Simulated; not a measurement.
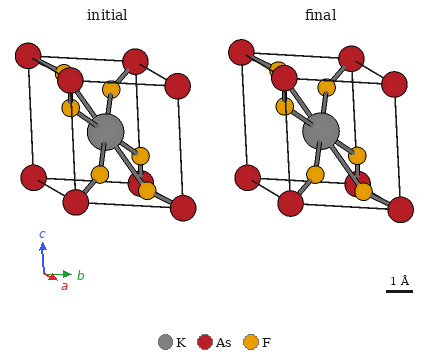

The structure of a crystal of KAsF₆ (set up in R-3) (coarse preliminary run) before (left) and after (right) a relaxation, at one scale.

A ball-and-stick model of the cell of the calculation, seen slightly off an axis.

Computed with DFT PBE, scalar-relativistic, plane waves, PAW.

Input file:
```yaml
crystal:
  lattice:
    - [3.6739989896, 2.1211843056, 2.42467]
    - [-3.6739989896, 2.1211843056, 2.42467]
    - [0.0, -4.2423686113, 2.42467]
  atoms:
    - { symbol: K, position: [0.5, 0.5, 0.5] }
    - { symbol: As, position: [0.0, 0.0, 0.0] }
    - { symbol: F, position: [0.2673, 0.22539, 0.9216] }
    - { symbol: F, position: [0.9216, 0.2673, 0.22539] }
    - { symbol: F, position: [0.22539, 0.9216, 0.2673] }
    - { symbol: F, position: [0.7327, 0.77461, 0.0784] }
    - { symbol: F, position: [0.0784, 0.7327, 0.77461] }
    - { symbol: F, position: [0.77461, 0.0784, 0.7327] }
basis:
  ecutwfc: 420
kpoints:
  mp_grid: { grid: [6, 6, 6] }
hamiltonian:
  xc: pbe
scf:
  occupations: { method: gaussian, width: 0.1 }
output:
  forces: true
  stress: true
  eigenvalues: true
relax:
  adjacent_minimum: "off"
  f_tol: 0.05
  max_steps: 80
  cell: { stress_tol: 0.5 }
```

Command:
```bash
dft run input.yaml --threads 4 --pin off --max-ram 9216MiB --backend cpu --events-out ev --progress --plain --runs-dir out
```

What changed between the two?

The energy falls by 38.4 meV per atom in 4 accepted moves (6 points after the start). The largest force component goes from 1.4 to 0.002 eV/Å. Pressure: 9.39 GPa at the start and 0.30 GPa at the end. At 2 points the geometry stayed and the basis and grid were re-selected for the new cell (energy shift of 5.1 meV per atom at most each time). The largest moves relative to the cell, 0.013 Å, are those of F3, F4, F5, F6, F7 and F8. F4 goes roughly along [1 1 2]. As and K stay in place. The volume changes by +8.3 %, with a = b = c 4.886 → 5.023 Å (+2.8 %), α 97.5° → 97.9°, β 97.5° → 97.9°, γ 97.5° → 97.9°. Some distances before and after: K1–F3 2.876 → 2.960 Å, K1–F3 (another image) 2.975 → 3.032 Å, As2–F3 1.712 → 1.767 Å. The space group stays R-3 (No. 148). The run took 20 s on 4 threads of Arm Neoverse V2, on a shared host, peak memory 0.53 GiB.
